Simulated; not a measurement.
```
Zn Si P
1.0
     5.37341    0.00000    0.00000
     0.00000    5.37341    0.00000
     0.00000    0.00000   10.46006
Zn Si P
4 4 8
Cartesian
  0.0000 0.0000 0.0000
  2.6867 2.6867 5.2300
  0.0000 2.6867 2.6150
  2.6867 0.0000 7.8450
  0.0000 0.0000 5.2300
  2.6867 2.6867 0.0000
  2.6867 0.0000 2.6150
  0.0000 2.6867 7.8450
  1.4334 1.3434 1.3075
  4.1201 4.0301 6.5375
  1.2533 1.3434 6.5375
  3.9401 4.0301 1.3075
  4.0301 1.2533 3.9225
  1.3434 3.9401 9.1526
  1.3434 4.1201 3.9225
  4.0301 1.4334 9.1526
```

Space group I-42d; a cell that goes back to a database of computed crystals (as listed there, or changed since), not necessarily the ambient phase.

Level of theory: DFT r2SCAN, scalar-relativistic, plane waves, PAW.

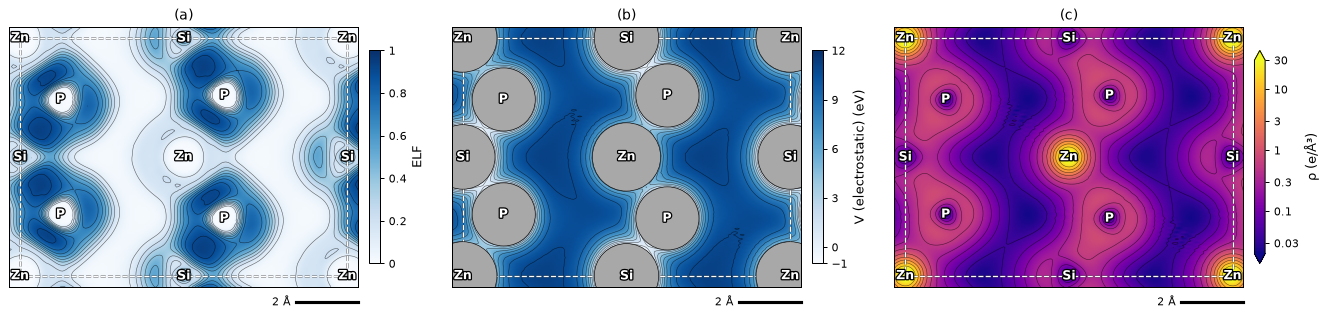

ZnSiP2. (a) ELF; (b) electrostatic potential energy of an electron; (c) valence charge density (pseudo) on the (11̄0) plane of the conventional cell. Grey discs cover the atomic cores in the potential map.

Core electrons are frozen (PAW), and the valence fields are smoothed inside the atomic spheres.

> Describe what can be read from this map.

The section cuts through Zn, Si and P sites. Si–P (2.26 Å): ρ at the midpoint is about 0.7 e/Å³; the ELF peaks at about 0.95 between the atoms (localised, covalent bonding). Zn–P (2.36 Å): ρ at the midpoint is about 0.51 e/Å³; the ELF peaks at about 0.95 in the valence shell of P, 0.8 Å from its nucleus, and is about 0.65 at the midpoint. Between the atoms the lowest density in this plane is 0.02 e/Å³. Outside the cores the potential energy rises away from the atoms and is highest about 2.3 Å from the nearest atoms; its zero is arbitrary.

Time and hardware: the r2SCAN relaxation behind this (8 atoms in its input) took 1.9 min (wall time) on 2 threads of Intel Xeon Platinum 8488C (Sapphire Rapids), with a peak memory of 1.1 GiB. Command: `dft run input.yaml --threads 2 --pin off --max-ram 5120MiB --backend cpu --events-out ev --progress --plain --runs-dir out`. The host was shared, so the time is rough. The program was a development build.
